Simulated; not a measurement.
```cif
data_structure
_symmetry_space_group_name_H-M 'P 1'
_symmetry_Int_Tables_number 1
_cell_length_a 5.5946
_cell_length_b 5.5946
_cell_length_c 8.1060
_cell_angle_alpha 90.000
_cell_angle_beta 90.000
_cell_angle_gamma 90.000
_cell_volume 253.71
loop_
_atom_site_label
_atom_site_type_symbol
_atom_site_fract_x
_atom_site_fract_y
_atom_site_fract_z
_atom_site_occupancy
Sr1 Sr 0.00000 0.50000 0.25000 1
Sr2 Sr 0.50000 0.00000 0.75000 1
Sr3 Sr 0.50000 0.00000 0.25000 1
Sr4 Sr 0.00000 0.50000 0.75000 1
Ga1 Ga 0.00000 0.00000 0.00000 1
Ga2 Ga 0.50000 0.50000 0.50000 1
Sb1 Sb 0.00000 0.00000 0.50000 1
Sb2 Sb 0.50000 0.50000 0.00000 1
O1 O 0.20861 0.29195 0.50000 1
O2 O 0.70861 0.79195 0.00000 1
O3 O 0.79195 0.29139 0.00000 1
O4 O 0.29195 0.79139 0.50000 1
O5 O 0.20805 0.70861 0.00000 1
O6 O 0.70805 0.20861 0.50000 1
O7 O 0.29139 0.20805 0.00000 1
O8 O 0.79139 0.70805 0.50000 1
O9 O 0.00000 0.00000 0.74791 1
O10 O 0.50000 0.50000 0.24791 1
O11 O 0.00000 0.00000 0.25209 1
O12 O 0.50000 0.50000 0.75209 1
```

Space group I4/m; a cell that goes back to a database of computed crystals (as listed there, or changed since), not necessarily the ambient phase.

Theory: DFT PBEsol, plane waves, PAW.

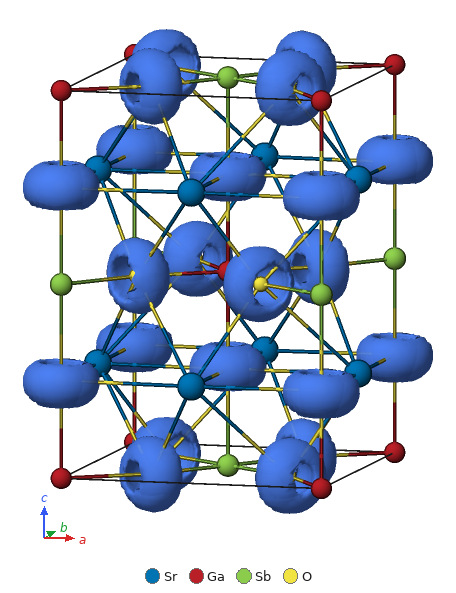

Sr2GaSbO6. Isosurface of the ELF at 0.8 (blue), seen slightly off an axis. Core shells and regions of very low density are left out. Sticks mark near contacts.

In a PAW calculation such maps are meaningful between the atoms, not at the nuclei.

Describe the localisation domains.

Answer. At this value the surface marks out twelve regions wrapped around O (the valence shell of each), counted in one cell of 20 atoms. Any copies at cell faces, edges or corners count once.

Values along some short contacts:
Ga–O (2.00 Å): the ELF peaks at about 0.80 in the valence shell of O, 0.6 Å from its nucleus, and is about 0.30 at the midpoint; no localised pair shows between them. Sb–O (2.01 Å): the ELF peaks at about 0.75 in the valence shell of O, 0.6 Å from its nucleus, and is about 0.30 at the midpoint.

Time and hardware: the run behind this (10 atoms in its input) took 31 s of wall time on one thread of Arm Neoverse V1. The host was shared with other jobs. The program was a development build.
